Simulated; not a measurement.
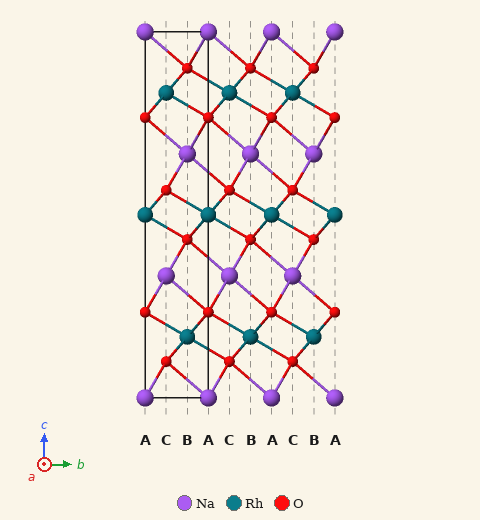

The picture looks along a close-packed row of the hexagonal mesh; c points upwards. The dashed lines mark the three columns A (0, 0), B (1/3, 2/3) and C (2/3, 1/3). The sequence starts with the first layer at or above the cell's origin.

System NaRhO2; source of the atomic positions: a calculation's input that goes back to an entry of the Crystallography Open Database (an earlier step may have relaxed or displaced it).

Give the sequence of layers in one repeat, with element and column.

Answer. Na(A) – O(C) – Rh(B) – O(A) – Na(C) – O(B) – Rh(A) – O(C) – Na(B) – O(A) – Rh(C) – O(B) (twelve layers in 15.53 Å).

How are the O layers alone stacked?

Answer. O layers alone: CABCAB, the cubic close-packed type.

Which positions between or in the O layers do the other atoms fill?

Answer. Rh: three octahedral sites; Na: three octahedral sites in each hexagonal cell.

What short polytype symbol fits?

Answer. Polytype symbol O3, Delmas's symbol (site of Na and number of slabs in the repeat).

Cost: the calculation behind this (4 atoms in its input) took 4.6 min of wall time on one thread (processor not recorded). The program was a development build.
